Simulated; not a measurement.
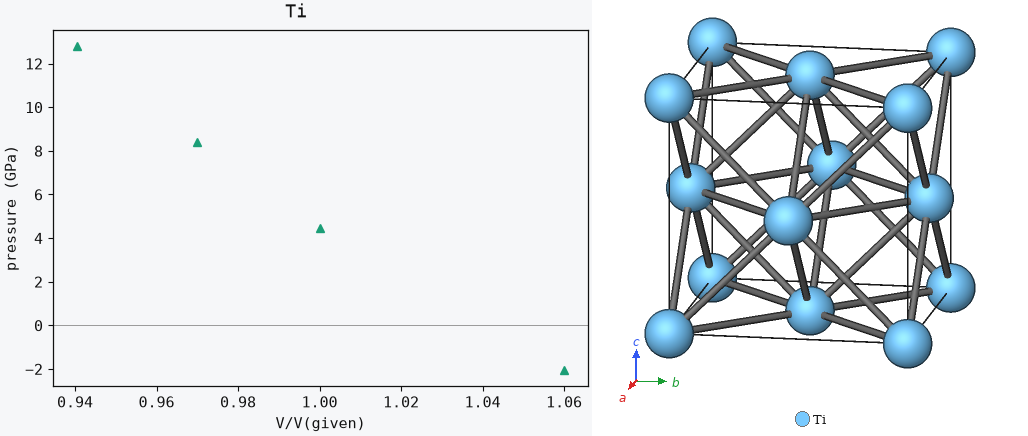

Plotted: pressure against V/V(given) for Ti, space group Fm-3m (No. 225). The conventional cell is drawn beside the plot.

Cell as given: a = 2.871 Å, b = 2.871 Å, c = 2.871 Å, α = 60.00°, β = 60.00°, γ = 60.00°; 1 atom.

Computed with an electronic-structure code: periodic Kohn-Sham DFT of a crystal at fixed atoms, scaled to the stated factor times the given cell; pressure positive in compression. Level: PBE.

```json
{"setting": "method", "value": "frozen-core PAW"}
{"setting": "relativity", "value": "scalar"}
{"setting": "k mesh", "value": "15×15×15"}
{"setting": "occupations", "value": "Fermi–Dirac"}
{"setting": "smearing width", "value": "0.05 eV"}
{"setting": "wave cutoff", "value": "420 eV"}
{"setting": "PAW set", "value": "soft_2"}
```

V(given) is 16.73 Å³/atom.

The point at V/V(given) 1.030 is left out of the plot. What does the calculation give there?

```json
{"V/V(given)": "1.030", "pressure (GPa)": "1.0"}
```

Cost: 5 timed runs behind this needed 1.3 to 5.3 s of wall time each (median 1.7 s), on one thread of Intel Xeon 6975P-C (Granite Rapids), where recorded. Some hosts were shared, and the program was a development build.
